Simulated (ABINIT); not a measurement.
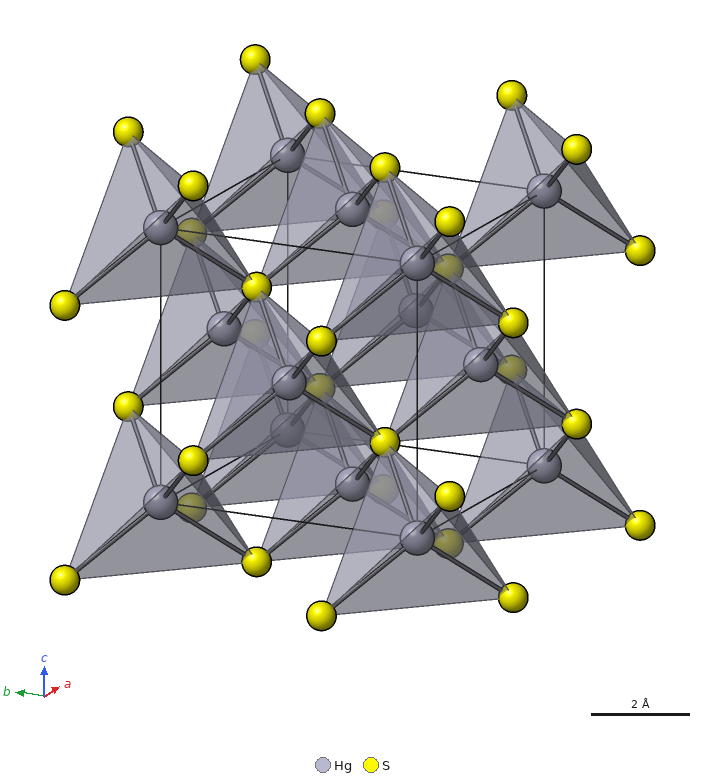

Fig. 1: The structure as given in the input (polyhedral view of the cell 4 times as large as that of the calculation, set on its symmetry axes, seen at an oblique angle; polyhedra are completed across the faces of the cell).

## HgS: phonon bands calculation (part 1 of 4)

HgS (2 atoms in the cell), computed with Kohn-Sham DFT of a periodic cell, PBEsol, JTH PAW PBE v2.0, no spin polarisation (ABINIT 10.8.3).

The structure derives from an entry of the Crystallography Open Database.

Input
```
# Datasets
ndtset 4

# Pseudopotentials
pp_dirpath "./"
pseudos "Hg.GGA_PBE-JTH.xml, S.GGA_PBE-JTH.xml"

# Structure
acell 3*1.0 Angstrom
rprim
     0.0000000000     2.9433250300     2.9433250300
     2.9433250300     0.0000000000     2.9433250300
     2.9433250300     2.9433250300     0.0000000000
ntypat 2
znucl 80 16
natom 2
typat 1 2
chkprim 0
chksymtnons 0
tolsym 1.0e-6
xred
            0.0            0.0            0.0
            3/4            3/4            3/4

# Plane-wave basis
ecut 20.0
pawecutdg 40.0
ecutsm 0.5

# k points
ngkpt 4 4 4
nshiftk 4
shiftk
     0.5000000000     0.5000000000     0.5000000000
     0.5000000000     0.0000000000     0.0000000000
     0.0000000000     0.5000000000     0.0000000000
     0.0000000000     0.0000000000     0.5000000000

# Exchange and correlation
ixc -116133

# Bands and occupations
nband 17
occopt 3
tsmear 0.00183747

# SCF cycle
nstep 80

# Output
prteig 0
prtebands 0
prtwf 0
prtden 0
prtpot 0

# Dataset 1: ground state
kptopt1 1
tolvrs1 1.0e-11
prtwf1 1
tolwfr1 1.0e-14
nbdbuf1 4
nline1 6

# Dataset 2: response at q = 0 to atomic displacements
rfphon2 1
rfatpol2 1 2
rfdir2 1 1 1
getwfk2 1
kptopt2 2
nqpt2 1
qpt2 0.0 0.0 0.0
tolvrs2 1.0e-9

# Dataset 3: atomic displacements at q = 0.5 0.0 0.0
rfphon3 1
rfatpol3 1 2
rfdir3 1 1 1
getwfk3 1
kptopt3 3
nqpt3 1
qpt3 1/2 0.0 0.0
tolvrs3 1.0e-9

# Dataset 4: atomic displacements at q = 0.5 0.5 0.0
rfphon4 1
rfatpol4 1 2
rfdir4 1 1 1
getwfk4 1
kptopt4 3
nqpt4 1
qpt4 1/2 1/2 0.0
tolvrs4 1.0e-9
```

File mrgddb.in
```
merged_DDB
HgS
4
runo_DS1_DDB
runo_DS2_DDB
runo_DS3_DDB
runo_DS4_DDB
```

File anaddb.abi
```
ddb_filepath "merged_DDB"
output_file "anaddb.abo"
outdata_prefix "ana"
asr 1
chneut 0
dipdip 0
dieflag 0
enunit 0
ifcflag 1
brav 1
ngqpt 2 2 2
nqshft 1
q1shft 0.0 0.0 0.0
nqpath 10
ndivsm 6
qpath
     0.0000000000     0.0000000000     0.0000000000
     0.5000000000     0.0000000000     0.5000000000
     0.5000000000     0.2500000000     0.7500000000
     0.3750000000     0.3750000000     0.7500000000
     0.0000000000     0.0000000000     0.0000000000
     0.5000000000     0.5000000000     0.5000000000
     0.6250000000     0.2500000000     0.6250000000
     0.5000000000     0.2500000000     0.7500000000
     0.5000000000     0.5000000000     0.5000000000
     0.3750000000     0.3750000000     0.7500000000
prtdos 2
ng2qpt 20 20 20
dosdeltae 2.0e-5
```

Run as:
```bash
mpirun --bind-to none -np 4 abinit run.abi > log 2>&1
mrgddb < mrgddb.in > mrgddb.log 2>&1
anaddb anaddb.abi > anaddb.log 2>&1
```

Log
```
.Version 10.8.3 of ABINIT
 DATASET    1 : space group F-4 3 m (#216); Bravais cF (face-center cubic)
================================================================================
 Values of the parameters that define the memory need for DATASET  1.
     intxc =       0    ionmov =       0      iscf =      17    lmnmax =      18
     lnmax =       6     mgfft =      32  mpssoang =       3    mqgrid =    3001
     natom =       2  nloc_mem =       2    nspden =       1   nspinor =       1
    nsppol =       1      nsym =      24    n1xccc =       1    ntypat =       2
    occopt =       3   xclevel =       2
       mpw =        1479          nfft =       32768          nkpt =          10
Pmy_natom=         1
 PAW method is used; the additional fine FFT grid is defined by:
   mgfftf=        48    nfftf =    110592
================================================================================
================================================================================

 DATASET    2 : space group F-4 3 m (#216); Bravais cF (face-center cubic)
================================================================================
 Values of the parameters that define the memory need for DATASET  2 (RF).
     intxc =       0      iscf =       7    lmnmax =      18     lnmax =       6
     mgfft =      32  mpssoang =       3    mqgrid =    3001     natom =       2
  nloc_mem =       2    nspden =       1   nspinor =       1    nsppol =       1
      nsym =      24    n1xccc =       1    ntypat =       2    occopt =       3
   xclevel =       2
      nfft =       32768          nkpt =         128
Pmy_natom=         1
================================================================================
================================================================================

 DATASET    3 : space group F-4 3 m (#216); Bravais cF (face-center cubic)
================================================================================
 Values of the parameters that define the memory need for DATASET  3 (RF).
     intxc =       0      iscf =       7    lmnmax =      18     lnmax =       6
     mgfft =      36  mpssoang =       3    mqgrid =    3001     natom =       2
  nloc_mem =       2    nspden =       1   nspinor =       1    nsppol =       1
      nsym =      24    n1xccc =       1    ntypat =       2    occopt =       3
   xclevel =       2
      nfft =       46656          nkpt =         256
Pmy_natom=         1
================================================================================
================================================================================

 DATASET    4 : space group F-4 3 m (#216); Bravais cF (face-center cubic)
================================================================================
 Values of the parameters that define the memory need for DATASET  4 (RF).
     intxc =       0      iscf =       7    lmnmax =      18     lnmax =       6
     mgfft =      36  mpssoang =       3    mqgrid =    3001     natom =       2
  nloc_mem =       2    nspden =       1   nspinor =       1    nsppol =       1
      nsym =      24    n1xccc =       1    ntypat =       2    occopt =       3
   xclevel =       2
      nfft =       46656          nkpt =         256
Pmy_natom=         1
================================================================================
================================================================================

--------------------------------------------------------------------------------
------------- Echo of variables that govern the present computation ------------
--------------------------------------------------------------------------------
 -outvars: echo values of preprocessed input variables --------
            acell      1.8897261259E+00  1.8897261259E+00  1.8897261259E+00 Bohr
              amu      2.00590000E+02  3.20660000E+01
          chkprim           0
      chksymtnons           0
             ecut      2.00000000E+01 Hartree
           ecutsm      5.00000000E-01 Hartree
           getwfk1          0
           getwfk2          1
           getwfk3          1
           getwfk4          1
             iscf1         17
             iscf2          7
             iscf3          7
             iscf4          7
              ixc     -116133
           jdtset        1    2    3    4
                       outvar_i_n : Printing only first  50 k-points.
           kptopt1          1
           kptopt2          2
           kptopt3          3
           kptopt4          3
         kptrlatt        4   -4    4     -4    4    4     -4   -4    4
          kptrlen      4.44966256E+01
            natom           2
            nband1         17
            nband2         17
            nband3         17
            nband4         17
           nbdbuf1          4
           nbdbuf2          2
           nbdbuf3          2
           nbdbuf4          2
           ndtset           4
            ngfft1         32      32      32
            ngfft2         32      32      32
            ngfft3         36      36      36
            ngfft4         36      36      36
          ngfftdg          48      48      48
             nkpt1         10
             nkpt2        128
             nkpt3        256
             nkpt4        256
            nline1          6
            nline2          4
            nline3          4
            nline4          4
             nqpt1          0
             nqpt2          1
             nqpt3          1
             nqpt4          1
            nstep          80
             nsym          24
           ntypat           2
                       prtocc : prtvol=0, do not print more k-points.
                       prtocc : prtvol=0, do not print more k-points.
                       prtocc : prtvol=0, do not print more k-points.
           occopt           3
        optdriver1          0
        optdriver2          1
        optdriver3          1
        optdriver4          1
        pawecutdg      4.00000000E+01 Hartree
         pawxcdev           0
           prtden           0
        prtebands           0
           prteig           0
            prtwf1          1
            prtwf2          0
            prtwf3          0
            prtwf4          0
              qpt1     0.00000000E+00  0.00000000E+00  0.00000000E+00
              qpt2     0.00000000E+00  0.00000000E+00  0.00000000E+00
              qpt3     5.00000000E-01  0.00000000E+00  0.00000000E+00
              qpt4     5.00000000E-01  5.00000000E-01  0.00000000E+00
           rfphon1          0
           rfphon2          1
           rfphon3          1
           rfphon4          1
            rprim      0.0000000000E+00  2.9433250300E+00  2.9433250300E+00
                       2.9433250300E+00  0.0000000000E+00  2.9433250300E+00
                       2.9433250300E+00  2.9433250300E+00  0.0000000000E+00
           shiftk      5.00000000E-01  5.00000000E-01  5.00000000E-01
          spgroup         216
           tolsym      1.00000000E-06
           tolvrs1     1.00000000E-11
           tolvrs2     1.00000000E-09
           tolvrs3     1.00000000E-09
           tolvrs4     1.00000000E-09
           tolwfr1     1.00000000E-14
           tolwfr2     0.00000000E+00
           tolwfr3     0.00000000E+00
           tolwfr4     0.00000000E+00
           tsmear      1.83747000E-03 Hartree
            typat      1  2
           useylm           1
                       outvars : Printing only first  50 k-points.
           xangst      0.0000000000E+00  0.0000000000E+00  0.0000000000E+00
                       4.4149875450E+00  4.4149875450E+00  4.4149875450E+00
            xcart      0.0000000000E+00  0.0000000000E+00  0.0000000000E+00
                       8.3431173093E+00  8.3431173093E+00  8.3431173093E+00
             xred      0.0000000000E+00  0.0000000000E+00  0.0000000000E+00
                       7.5000000000E-01  7.5000000000E-01  7.5000000000E-01
            znucl       80.00000   16.00000

================================================================================

 chkinp: Checking input parameters for consistency, jdtset=   1.

 chkinp: Checking input parameters for consistency, jdtset=   2.

 chkinp: Checking input parameters for consistency, jdtset=   3.

 chkinp: Checking input parameters for consistency, jdtset=   4.

================================================================================
== DATASET  1 ==================================================================

--- !DatasetInfo
iteration_state: {dtset: 1, }
dimensions: {natom: 2, nkpt: 10, mband: 17, nsppol: 1, nspinor: 1, nspden: 1, mpw: 1479, }
cutoff_energies: {ecut:  20.0, pawecutdg:  40.0, }
electrons: {nelect:   1.80000000E+01, charge:   0.00000000E+00, occopt:   3.00000000E+00, tsmear:   1.83747000E-03, }
meta: {optdriver: 0, ionmov: 0, optcell: 0, iscf: 17, paral_kgb: 0, }
...

 Real(R)+Recip(G) space primitive vectors, cartesian coordinates (Bohr,Bohr^-1):
 R(1)=  0.0000000  5.5620782  5.5620782  G(1)= -0.0898945  0.0898945  0.0898945
 R(2)=  5.5620782  0.0000000  5.5620782  G(2)=  0.0898945 -0.0898945  0.0898945
 R(3)=  5.5620782  5.5620782  0.0000000  G(3)=  0.0898945  0.0898945 -0.0898945
 Unit cell volume ucvol=  3.4414485E+02 bohr^3
 Angles (23,13,12)=  6.00000000E+01  6.00000000E+01  6.00000000E+01 degrees

 Coarse grid specifications (used for wave-functions):

 getcut: wavevector=  0.0000  0.0000  0.0000  ngfft=  32  32  32
         ecut(hartree)=     20.000   => boxcut(ratio)=   2.02077

 Fine grid specifications (used for densities):

 getcut: wavevector=  0.0000  0.0000  0.0000  ngfft=  48  48  48
         ecut(hartree)=     40.000   => boxcut(ratio)=   2.14335

--- Pseudopotential description ------------------------------------------------
- pspini: atom type   1  psp file is ./Hg.GGA_PBE-JTH.xml
 Pseudopotential format is: paw10
 basis_size (lnmax)=  6 (lmn_size= 18), orbitals=   0   0   1   1   2   2
 Spheres core radius: rc_sph= 2.40020299
 Shapefunction is SIN type: shapef(r)=[sin(pi*r/rshp)/(pi*r/rshp)]**2
 Radius for shape functions =  2.25617906
 Compensation charge density is not taken into account in XC energy/potential

- pspini: atom type   2  psp file is ./S.GGA_PBE-JTH.xml
 Pseudopotential format is: paw10
 basis_size (lnmax)=  4 (lmn_size=  8), orbitals=   0   0   1   1
 Spheres core radius: rc_sph= 1.90380259
 Shapefunction is SIN type: shapef(r)=[sin(pi*r/rshp)/(pi*r/rshp)]**2
 Radius for shape functions =  1.40128485
 Compensation charge density is not taken into account in XC energy/potential

   8.28133943E+02                                ecore*ucvol(ha*bohr**3)
--------------------------------------------------------------------------------

================================================================================

--- !BeginCycle
iteration_state: {dtset: 1, }
solver: {iscf: 17, nstep: 80, nline: 6, wfoptalg: 10, }
tolerances: {tolwfr: 1.00E-14, tolvrs: 1.00E-11, }
...

     iter   Etot(hartree)      deltaE(h)  residm     nres2
 ETOT  1  -52.351287661491    -5.235E+01 2.624E-01 1.204E+01
 ETOT  2  -52.627924451962    -2.766E-01 3.667E-04 1.593E+01
 ETOT  3  -52.576641564770     5.128E-02 9.351E-04 5.199E+00
 ETOT  4  -52.568835945021     7.806E-03 1.447E-03 6.821E-01
 ETOT  5  -52.571919254875    -3.083E-03 1.401E-04 1.073E+00
 ETOT  6  -52.571529597740     3.897E-04 2.142E-05 4.595E-01
 ETOT  7  -52.570925609786     6.040E-04 1.400E-04 5.423E-03
 ETOT  8  -52.571345088001    -4.195E-04 8.327E-06 6.383E-02
 ETOT  9  -52.571344359677     7.283E-07 7.140E-07 5.273E-02
 ETOT 10  -52.571264391166     7.997E-05 8.975E-06 4.715E-04
 ETOT 11  -52.571278702140    -1.431E-05 1.177E-06 1.317E-03
 ETOT 12  -52.571276850126     1.852E-06 5.002E-07 3.073E-04
 ETOT 13  -52.571277233775    -3.836E-07 5.953E-08 5.543E-05
 ETOT 14  -52.571277483041    -2.493E-07 1.098E-09 1.687E-05
 ETOT 15  -52.571277466418     1.662E-08 2.724E-09 3.755E-07
 ETOT 16  -52.571277479348    -1.293E-08 5.909E-10 1.210E-06
 ETOT 17  -52.571277483810    -4.462E-09 4.677E-11 3.321E-06
 ETOT 18  -52.571277485513    -1.702E-09 4.826E-12 4.825E-06
 ETOT 19  -52.571277490538    -5.025E-09 5.210E-11 7.900E-06
 ETOT 20  -52.571277489897     6.408E-10 1.297E-12 8.178E-06
 ETOT 21  -52.571277489915    -1.749E-11 2.346E-13 8.368E-06
 ETOT 22  -52.571277484004     5.911E-09 8.305E-11 4.618E-06
 ETOT 23  -52.571277486808    -2.804E-09 1.958E-11 5.840E-06
 ETOT 24  -52.571277476842     9.966E-09 5.577E-10 3.996E-07
 ETOT 25  -52.571277477779    -9.372E-10 1.433E-11 2.293E-08
 ETOT 26  -52.571277477796    -1.682E-11 8.425E-12 3.304E-09
 ETOT 27  -52.571277477811    -1.493E-11 6.452E-13 3.017E-09
 ETOT 28  -52.571277477806     4.164E-12 1.824E-13 2.666E-10
 ETOT 29  -52.571277477809    -2.274E-12 5.309E-14 2.689E-10
 ETOT 30  -52.571277477809     7.105E-15 4.444E-14 1.880E-11
 ETOT 31  -52.571277477808     1.990E-13 9.974E-15 6.146E-12

 At SCF step   31  max residual=  9.97E-15 < tolwfr=  1.00E-14 AND nres2   =  6.15E-12 < tolvrs=  1.00E-11 =>converged.

 Cartesian components of stress tensor (hartree/bohr^3)
  sigma(1 1)=  2.04432570E-06  sigma(3 2)=  0.00000000E+00
  sigma(2 2)=  2.04432570E-06  sigma(3 1)=  0.00000000E+00
  sigma(3 3)=  2.04432570E-06  sigma(2 1)=  0.00000000E+00

--- !ResultsGS
iteration_state: {dtset: 1, }
comment   : Summary of ground state results
lattice_vectors:
- [  0.0000000,   5.5620782,   5.5620782, ]
- [  5.5620782,   0.0000000,   5.5620782, ]
- [  5.5620782,   5.5620782,   0.0000000, ]
lattice_lengths: [   7.86597,    7.86597,    7.86597, ]
lattice_angles: [ 60.000,  60.000,  60.000, ] # degrees, (23, 13, 12)
lattice_volume:   3.4414485E+02
convergence: {deltae:  1.990E-13, res2:  6.146E-12, residm:  9.974E-15, diffor: null, }
etotal    :  -5.25712775E+01
entropy   :   0.00000000E+00
fermie    :   1.21315574E-01
cartesian_stress_tensor: # hartree/bohr^3
- [  2.04432570E-06,   0.00000000E+00,   0.00000000E+00, ]
- [  0.00000000E+00,   2.04432570E-06,   0.00000000E+00, ]
- [  0.00000000E+00,   0.00000000E+00,   2.04432570E-06, ]
pressure_GPa:  -6.0146E-02
xred      :
- [  0.0000E+00,   0.0000E+00,   0.0000E+00, Hg]
- [  7.5000E-01,   7.5000E-01,   7.5000E-01,  S]
cartesian_forces: # hartree/bohr
- [ -0.00000000E+00,  -0.00000000E+00,  -0.00000000E+00, ]
- [ -0.00000000E+00,  -0.00000000E+00,  -0.00000000E+00, ]
force_length_stats: {min:   0.00000000E+00, max:   0.00000000E+00, mean:   0.00000000E+00, }
...

 Integrated electronic density in atomic spheres:
```

The ABINIT run behind this needed 11 min (wall time) on 4 MPI ranks of Intel Xeon Platinum 8488C (Sapphire Rapids). The host was shared with other jobs.
